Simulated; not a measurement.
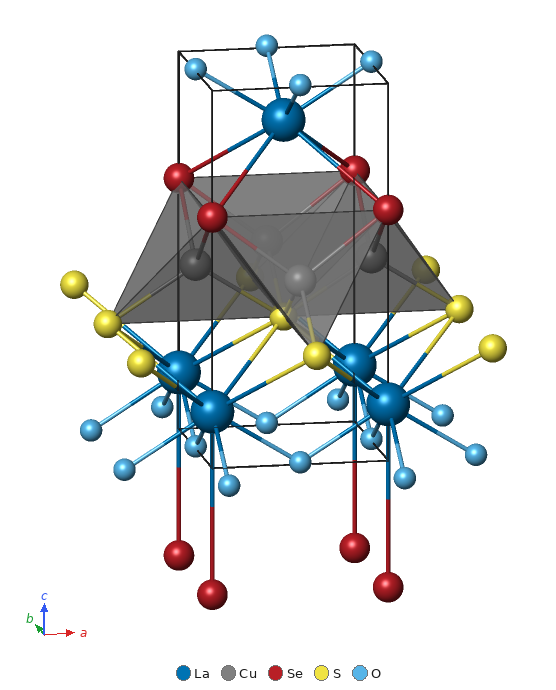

The figure gives a polyhedral picture of the atoms, viewed slightly off an axis. Thin lines show the conventional unit cell, with boundary atoms drawn in all their periodic places. Some atoms of the next cells are drawn as well.

La$_{2}$Cu$_{2}$SeSO$_{2}$, space group P4mm (No. 99), a = 4.017 Å, b = 4.017 Å, c = 8.691 Å, α = 90.00°, β = 90.00°, γ = 90.00°. The model was built from a structure listed in the Materials Project. Earlier steps of the study, as a rule a relaxation of our own, may have changed the cell and positions, so they can lie some per cent off the listed ones. It was the input of a calculation with the program.

This one geometry was computed with an electronic-structure code (DFT, plane waves, PAW) at five levels of theory: HSE06, PBE0, r2SCAN, PBE and PBE with spin-orbit coupling. It was relaxed beforehand with r2SCAN.

How does the band gap change with the level of theory?

PBE with spin-orbit coupling: a gap of 1.52 eV, direct; PBE: a gap of 1.56 eV, direct; r2SCAN: a gap of 1.88 eV, direct; HSE06: a gap of 2.80 eV, direct; PBE0: a gap of 3.51 eV, direct.

Collect the results in a table.

| level | cutoff (eV) | k-mesh of the run's cell | gap (eV) | pressure (GPa) |
| --- | --- | --- | --- | --- |
| HSE06 | 420 | 4×4×2 | 2.80 | 0.2 |
| PBE0 | 420 | 4×4×2 | 3.51 | 0.2 |
| r2SCAN | 500 | 6×6×4 | 1.88 | 0.0 |
| PBE | 420 | 6×6×4 | 1.56 | 1.3 |
| PBE with spin-orbit coupling | 420 | 6×6×4 | 1.52 | 1.3 |

Gaps are taken on the k-mesh, the band path or extra points of each run.

Timing: 5 timed runs behind this (inputs of 8 atoms) took 17 s to 1.9 min of wall time each (median 81 s), on 4 threads of Arm Neoverse V2. Of these: r2SCAN single point, 17 s; PBE band structure, 19 s; PBE0 single point, 1.8 min; HSE06 single point, 1.9 min. Launch command: `dft run input.yaml --threads 4 --pin off --max-ram 5529MiB --backend cpu --events-out ev --progress --plain --runs-dir out`. Each time covers all that its run computed. The hosts were shared, and the program was a development build.
